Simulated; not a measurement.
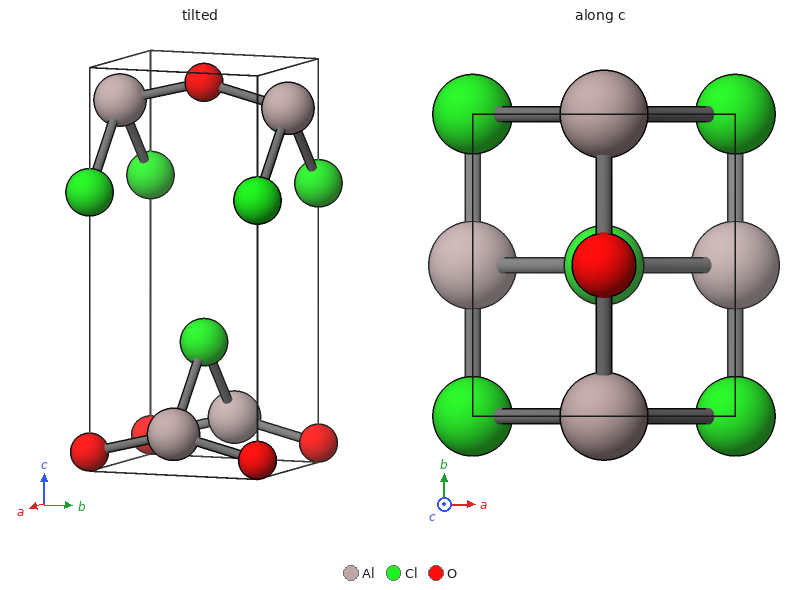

Figure: ball-and-stick view slightly off an axis and along the c axis. The parallelepiped is the conventional unit cell.

The bonds drawn are Al–Cl up to 2.90 Å, Al–O up to 2.35 Å (cut-off distances).

Count the atoms and give the formula.

AlClO. The cell holds 2 Al, 2 Cl, 2 O, counting shared atoms by their share.

What are the crystal system and the lattice centring?

Primitive orthorhombic.

What is the Hermann-Mauguin symbol of the space group?

Pmmn (No. 59), with Al on 2b, Cl on 2a and O on 2a.

To which atoms is each Cl bonded?

Each Cl has two Al in a bent arrangement.

How far does the bonding extend?

The contacts within bonding distance build AlClO layers parallel to (001).

The structure comes from a structure as deposited in the Crystallography Open Database. Earlier steps of the study may have refined or changed the cell and positions. It was run through an electronic-structure code as a DFT input.

Timing: the r2SCAN single point behind this (6 atoms in its input) took 2 min on one thread of Arm Neoverse V1. Launch command: `dft run input.yaml --threads 1 --pin off --max-ram 2560MiB --backend cpu --events-out ev --progress --plain --runs-dir out`. The host was shared with other jobs. The program was a development build.
